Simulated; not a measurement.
# LiMnAs: a changed input and its effect

System: LiMnAs (P4/nmm, 12 atoms in the cell).
Method of the first run: DFT PBE, scalar-relativistic, plane waves, PAW, spin-polarised.

The structure derives from an entry of the Crystallography Open Database. Text and figures count atoms from 1; the logs count them from 0 in places.

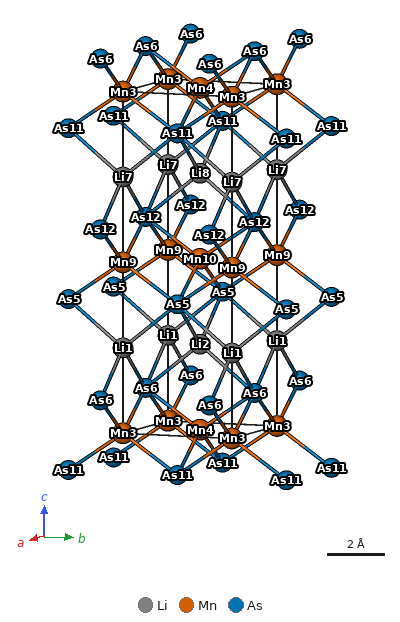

Fig. 1: The input geometry (ball-and-stick view of the cell of the calculation, seen slightly off an axis; bonded neighbours outside the cell are drawn too; atoms are numbered from 1 in the order of the input). Near neighbours in the crystal (not all of them lie inside the picture): Li has 4 As at 2.64 Å; Mn has 4 As at 2.50 Å; As has 4 Li at 2.64 Å and 4 Mn at 2.50 Å.

### The input, the first run
```yaml
crystal:
  lattice:
    - [4.1478011628, 0.0, 0.0]
    - [0.0, 4.1478011628, 0.0]
    - [0.0, 0.0, 12.1004785845]
  atoms:
    - { symbol: Li, position: [0.0, 0.0, 0.25] }
    - { symbol: Li, position: [0.5, 0.5, 0.25] }
    - { symbol: Mn, position: [0.0, 0.0, 0.0], spin: 3.5 }
    - { symbol: Mn, position: [0.5, 0.5, 0.0], spin: 3.5 }
    - { symbol: As, position: [0.0, 0.5, 0.3852364195] }
    - { symbol: As, position: [0.5, 0.0, 0.1147635805] }
    - { symbol: Li, position: [0.0, 0.0, 0.75] }
    - { symbol: Li, position: [0.5, 0.5, 0.75] }
    - { symbol: Mn, position: [0.0, 0.0, 0.5], spin: 3.5 }
    - { symbol: Mn, position: [0.5, 0.5, 0.5], spin: 3.5 }
    - { symbol: As, position: [0.0, 0.5, 0.8852364195] }
    - { symbol: As, position: [0.5, 0.0, 0.6147635805] }
basis:
  ecutwfc: 420
  ecutrho_ratio: 4
kpoints:
  mp_grid: { grid: [8, 8, 4] }
hamiltonian:
  xc: pbe
scf:
  occupations: { method: gaussian, width: 0.05 }
  lower_state_search: "off"
output:
  forces: true
  stress: true
  eigenvalues: true
  populations: true
magnetization:
  spin_polarized: true
```

Command:
```bash
dft run input.yaml --threads 4 --pin off --max-ram 10240MiB --backend cpu --events-out ev --progress --plain --runs-dir out
```

Hardware: 4 threads of AMD EPYC (Zen 3), 189 GiB of memory available, shared host.

### Output, shortened to warnings, some set-up lines, iterations and results (the first run)
```
Basis set: ecut = 420 eV, 4057 PW (Γ), exchange–correlation on 60×60×162 points (8 copies of the dense FFT grid, shifted against one another)
Symmetry: 32 space group operations
k-points: 45 of 256
Initial density: superposition of atomic densities (chi_scale 0.1, normalization cell, long waves kept (reshape's long-wave potential 0.02 eV rms))
[...]
SCF iter   1: F=—  HF=-35850.313935 eV  |F-HF|=—  |Δ(HF+E_count)|=         —  Δρ=1.16e-1 (↑6.36e-2 ↓1.16e-1)  dr2=8.50e1  dr2_m=1.74e0  M=9.553 μB ∫|m|=11.088 μB  β_m=0.30  …
SCF iter   2: F=—  HF=-35842.758461 eV  |F-HF|=—  |Δ(HF+E_count)|=    7.56e0  Δρ=2.50e-2 (↑2.50e-2 ↓1.94e-2)  dr2=2.09e0  dr2_m=1.17e-1  M=13.227 μB ∫|m|=13.875 μB  β_m=0.30  …
SCF iter   3: F=—  HF=-35842.284532 eV  |F-HF|=—  |Δ(HF+E_count)|=   4.74e-1  Δρ=1.23e-2 (↑9.76e-3 ↓1.23e-2)  dr2=1.08e0  dr2_m=3.92e-2  M=13.189 μB ∫|m|=13.919 μB  β_m=0.37  …
SCF iter   4: F=—  HF=-35842.178462 eV  |F-HF|=—  |Δ(HF+E_count)|=   1.06e-1  Δρ=8.84e-3 (↑6.89e-3 ↓8.84e-3)  dr2=5.28e-1  dr2_m=2.03e-2  M=13.313 μB ∫|m|=14.066 μB  β_m=0.69 …
SCF iter   5: F=—  HF=-35842.158540 eV  |F-HF|=—  |Δ(HF+E_count)|=   1.99e-2  Δρ=4.60e-3 (↑2.31e-3 ↓4.60e-3)  dr2=6.22e-2  dr2_m=1.51e-2  M=13.736 μB ∫|m|=14.520 μB  β_m=0.84 …
SCF iter   6: F=—  HF=-35842.166555 eV  |F-HF|=—  |Δ(HF+E_count)|=   8.02e-3  Δρ=3.22e-3 (↑3.22e-3 ↓7.85e-4)  dr2=3.38e-2  dr2_m=3.38e-3  M=13.972 μB ∫|m|=14.763 μB  β_m=0.92 …
SCF iter   7: F=—  HF=-35842.166206 eV  |F-HF|=—  |Δ(HF+E_count)|=   3.49e-4  Δρ=8.62e-4 (↑8.62e-4 ↓2.97e-4)  dr2=2.00e-3  dr2_m=4.08e-4  M=14.070 μB ∫|m|=14.854 μB  β_m=0.78 …
SCF iter   8: F=—  HF=-35842.165200 eV  |F-HF|=—  |Δ(HF+E_count)|=   1.01e-3  Δρ=3.62e-4 (↑1.77e-4 ↓3.62e-4)  dr2=6.41e-4  dr2_m=8.16e-5  M=14.118 μB ∫|m|=14.897 μB  β_m=0.84 …
SCF iter   9: F=—  HF=-35842.165385 eV  |F-HF|=—  |Δ(HF+E_count)|=   1.85e-4  Δρ=2.21e-4 (↑2.21e-4 ↓1.99e-4)  dr2=4.96e-4  dr2_m=2.14e-6  M=14.136 μB ∫|m|=14.913 μB  β_m=0.92 …
SCF iter  10: F=—  HF=-35842.165370 eV  |F-HF|=—  |Δ(HF+E_count)|=   1.54e-5  Δρ=3.83e-5 (↑3.83e-5 ↓2.78e-5)  dr2=1.13e-5  dr2_m=1.24e-6  M=14.133 μB ∫|m|=14.911 μB  β_m=0.96 …
SCF iter  11: F=—  HF=-35842.165331 eV  |F-HF|=—  |Δ(HF+E_count)|=   3.84e-5  Δρ=1.18e-5 (↑1.07e-5 ↓1.18e-5)  dr2=6.42e-7  dr2_m=1.64e-7  M=14.130 μB ∫|m|=14.908 μB  β_m=0.98 …
SCF iter  12: F=—  HF=-35842.165331 eV  |F-HF|=—  |Δ(HF+E_count)|=   1.60e-7  Δρ=5.16e-6 (↑2.26e-6 ↓5.16e-6)  dr2=1.73e-7  dr2_m=8.53e-9  M=14.129 μB ∫|m|=14.907 μB  β_m=0.99 …
SCF iter  13: F=-35842.165331 eV  HF=-35842.165331 eV  |F-HF|=1.38e-9  |Δ(HF+E_count)|=  4.44e-10  Δρ=1.35e-6 (↑1.35e-6 ↓7.65e-7)  dr2=4.45e-9  dr2_m=1.41e-9  M=14.129 μB …
SCF 1 converged in 13 iterations: F = -35842.165331 eV  dr2 = 4.45e-9
SCF converged after 13 iterations
Magnetization: 14.1288 μB (73.0644 up, 58.9356 down)
Absolute magnetization: 14.9077 μB (∫|ρ↑−ρ↓|, with the PAW one-centre terms)
Spin contamination: 0.3922 ħ² per cell (⟨S²⟩ above its minimum at these occupations)
Per-site moments (μB) at R_I (Å): [(0.02928764317318684, 1.0897303570213288), (0.029287643173186922, 1.0897303570213288), (3.255914430280534, 1.029560280928927), (3.2559144302805336, 1.029560280928927), (-0.060575569550697345, 1.029560280928927), (-0.06057556955069754, 1.029560280928927), …
Free energy (F): -35842.165331 eV
Harris-Foulkes:  -35842.165331 eV  (|F-HF|=1.38e-9)
Internal energy: -35842.153004 eV  (E = F + TS)
E sigma→0 (E₀):  -35842.159168 eV
Entropy (-TS):   -0.012327 eV (-1.027 meV/atom)
Fermi energy:    9.005168 eV
--- Per-component energies (eV) ---
  E_band       = -2585.959579
  E_kinetic    = 1716.158950
  E_local      = -20034.189915  (includes V_loc(G=0)·N_el)
  E_nonlocal   = -1822.213436
  E_hartree    = 9425.920182
  E_xc         = -810.886783
  E_vxc        = -949.766650  (∫ρ·V_xc dr)
  E_paw        = -12644.432200  (= ΣΔE_a)
  E_vpaw       = -347.786809  (= ΣTr[D̂ρ^β])
  E_aug_tail   = 0.000085  (compensation charges beyond the density's cutoff)
  E_ewald      = -11672.509887
  E_smearing   = -0.012327  (= −TS)
  E_closure    = -0.000000  (closes the sum)
  Σ components = -35842.165331   (vs F -35842.165331, Δ=0.00e0)
--- Forces (eV/Å), atoms counted from 1 ---
  atom   1  Li    -0.00000000    -0.00000000    -0.00000000
  atom   2  Li    -0.00000000     0.00000000     0.00000000
  atom   3  Mn     0.00000000    -0.00000000    -0.00000000
  atom   4  Mn     0.00000000    -0.00000000    -0.00000000
  atom   5  As     0.00000000     0.00000000    -0.01297124
  atom   6  As     0.00000000     0.00000000     0.01297124
  atom   7  Li    -0.00000000    -0.00000000     0.00000000
  atom   8  Li    -0.00000000     0.00000000     0.00000000
  atom   9  Mn    -0.00000000    -0.00000000     0.00000000
  atom  10  Mn    -0.00000000    -0.00000000     0.00000000
  atom  11  As     0.00000000     0.00000000    -0.01297124
  atom  12  As     0.00000000     0.00000000     0.01297124
  max |Σ_I F_I| component: 2.78e-17 eV/Å
--- Stress (GPa, compression-positive) ---
        0.077864       0.000000       0.000000
        0.000000       0.077864       0.000000
        0.000000       0.000000       0.115065
  P = ⅓ Tr σ = 0.0903 GPa (0.903 kbar)
--- Löwdin populations: 12 sites ---
[...]
```

The input of the second run differs as follows (lines with − go, lines with + come):
```diff
-    - { symbol: Mn, position: [0.5, 0.5, 0.0], spin: 3.5 }
+    - { symbol: Mn, position: [0.5, 0.5, 0.0], spin: -3.5 }
-    - { symbol: Mn, position: [0.0, 0.0, 0.5], spin: 3.5 }
+    - { symbol: Mn, position: [0.0, 0.0, 0.5], spin: -3.5 }
```

Predict how the results change.

With the same functional and potentials, the second run lies 153.2 meV per atom lower. A gap of 0.23 eV opens on the mesh, where the first run has none. The net moment of the cell goes from 14.13 to 0.00 μB. The pressure goes from 0.09 to 0.86 GPa. The largest force goes from 0.013 to 0.290 eV/Å. The SCF takes 14 iterations against 13.

### Output, shortened to warnings, some set-up lines, iterations and results (the second run)
```
Basis set: ecut = 420 eV, 4057 PW (Γ), exchange–correlation on 60×60×162 points (8 copies of the dense FFT grid, shifted against one another)
Symmetry: 16 space group operations
k-points: 45 of 256
Initial density: superposition of atomic densities (chi_scale 0.1, normalization cell, long waves kept (reshape's long-wave potential 0.02 eV rms))
[...]
SCF iter   1: F=—  HF=-35851.070901 eV  |F-HF|=—  |Δ(HF+E_count)|=         —  Δρ=8.86e-2 (↑8.86e-2 ↓8.86e-2)  dr2=7.75e1  dr2_m=1.06e0  M=-0.000 μB ∫|m|=11.470 μB  β_m=0.30  …
SCF iter   2: F=—  HF=-35844.399137 eV  |F-HF|=—  |Δ(HF+E_count)|=    6.67e0  Δρ=2.18e-2 (↑2.18e-2 ↓2.18e-2)  dr2=2.03e0  dr2_m=1.34e-1  M=-0.000 μB ∫|m|=14.698 μB  β_m=0.30  …
SCF iter   3: F=—  HF=-35843.987345 eV  |F-HF|=—  |Δ(HF+E_count)|=   4.12e-1  Δρ=1.24e-2 (↑1.24e-2 ↓1.24e-2)  dr2=8.88e-1  dr2_m=1.36e-1  M=-0.000 μB ∫|m|=14.748 μB  β_m=0.37 …
SCF iter   4: F=—  HF=-35843.929675 eV  |F-HF|=—  |Δ(HF+E_count)|=   5.77e-2  Δρ=1.04e-2 (↑1.04e-2 ↓1.04e-2)  dr2=3.70e-1  dr2_m=1.23e-1  M=-0.000 μB ∫|m|=15.029 μB  β_m=0.61 …
SCF iter   5: F=—  HF=-35843.994917 eV  |F-HF|=—  |Δ(HF+E_count)|=   6.52e-2  Δρ=4.16e-3 (↑4.16e-3 ↓4.15e-3)  dr2=7.02e-2  dr2_m=2.15e-2  M=0.000 μB ∫|m|=15.541 μB  β_m=0.83  …
[... 5 lines ...]
SCF iter  11: F=—  HF=-35844.003642 eV  |F-HF|=—  |Δ(HF+E_count)|=   2.16e-5  Δρ=4.87e-5 (↑3.61e-5 ↓4.87e-5)  dr2=1.60e-5  dr2_m=2.69e-7  M=-0.000 μB ∫|m|=15.669 μB  β_m=0.69 …
SCF iter  12: F=—  HF=-35844.003619 eV  |F-HF|=—  |Δ(HF+E_count)|=   2.31e-5  Δρ=1.11e-5 (↑7.27e-6 ↓1.11e-5)  dr2=7.65e-7  dr2_m=2.35e-8  M=-0.000 μB ∫|m|=15.669 μB  β_m=0.85 …
SCF iter  13: F=-35844.003619 eV  HF=-35844.003619 eV  |F-HF|=1.02e-8  |Δ(HF+E_count)|=   1.28e-7  Δρ=2.02e-6 (↑1.43e-6 ↓2.02e-6)  dr2=1.99e-8  dr2_m=7.58e-10  M=0.000 μB …
SCF iter  14: F=-35844.003619 eV  HF=-35844.003619 eV  |F-HF|=7.13e-10  |Δ(HF+E_count)|=   4.06e-9  Δρ=6.29e-7 (↑6.29e-7 ↓4.01e-7)  dr2=2.64e-9  dr2_m=5.47e-11  M=-0.000 μB …
SCF 1 converged in 14 iterations: F = -35844.003619 eV  dr2 = 2.64e-9
SCF converged after 14 iterations
an eigenvalue changed by more than its tolerance at an iteration that met the thresholds in force, so the SCF went on 1 time: the last check found none over its tolerance
Magnetization: -0.0000 μB (66.0000 up, 66.0000 down)
Absolute magnetization: 15.6789 μB (∫|ρ↑−ρ↓|, with the PAW one-centre terms)
Spin contamination: 7.6493 ħ² per cell (⟨S²⟩ above its minimum at these occupations)
Per-site moments (μB) at R_I (Å): [(8.340013127467529e-8, 1.0897303570213288), (8.340013071645265e-8, 1.0897303570213288), (3.4782354138476186, 1.029560280928927), (-3.478236132609725, 1.029560280928927), (4.755924722935995e-7, 1.029560280928927), (4.755924720193812e-7, 1.029560280928927), …
Free energy (F): -35844.003619 eV
Harris-Foulkes:  -35844.003619 eV  (|F-HF|=7.13e-10)
Internal energy: -35844.003615 eV  (E = F + TS)
E sigma→0 (E₀):  -35844.003617 eV
Entropy (-TS):   -0.000004 eV (-0.000 meV/atom)
Fermi energy:    9.051068 eV
--- Per-component energies (eV) ---
  E_band       = -2585.898219
  E_kinetic    = 1715.732212
  E_local      = -20035.269049  (includes V_loc(G=0)·N_el)
  E_nonlocal   = -1823.161171
  E_hartree    = 9427.108150
  E_xc         = -812.132358
  E_vxc        = -951.344349  (∫ρ·V_xc dr)
  E_paw        = -12643.771597  (= ΣΔE_a)
  E_vpaw       = -346.074725  (= ΣTr[D̂ρ^β])
  E_aug_tail   = 0.000086  (compensation charges beyond the density's cutoff)
  E_ewald      = -11672.509887
  E_smearing   = -0.000004  (= −TS)
  E_closure    = -0.000000  (closes the sum)
  Σ components = -35844.003619   (vs F -35844.003619, Δ=0.00e0)
--- Forces (eV/Å), atoms counted from 1 ---
  atom   1  Li     0.00000000     0.00000000    -0.00000197
  atom   2  Li     0.00000000     0.00000000     0.00000197
  atom   3  Mn     0.00000000     0.00000000     0.00000000
  atom   4  Mn     0.00000000     0.00000000     0.00000000
  atom   5  As     0.00000000     0.00000000    -0.28998291
  atom   6  As    -0.00000000     0.00000000     0.28998291
  atom   7  Li     0.00000000     0.00000000     0.00000197
  atom   8  Li     0.00000000     0.00000000    -0.00000197
  atom   9  Mn     0.00000000     0.00000000     0.00000000
  atom  10  Mn     0.00000000     0.00000000     0.00000000
  atom  11  As     0.00000000     0.00000000    -0.28998291
  atom  12  As     0.00000000     0.00000000     0.28998291
  max |Σ_I F_I| component: 5.55e-17 eV/Å
--- Stress (GPa, compression-positive) ---
        0.643002       0.000000       0.000000
[...]
```

### The two runs side by side

```tsv
quantity	the first run	the second run
outcome	converged	converged
free energy per atom (eV)	−2986.8471	−2987.0003
energy per atom, smearing taken to zero (eV)	−2986.8466	−2987.0003
gap on the mesh (eV)	0.00	0.23
net moment of the cell (μB)	14.13	0.00
absolute moment of the cell (μB)	14.91	15.68
pressure (GPa)	0.09	0.86
largest force (eV/Å)	0.013	0.290
SCF iterations	13	14
irreducible k-points	45	45
plane waves at Γ	4057	4057
wall time (shared host)	1.9 min	2 min
```
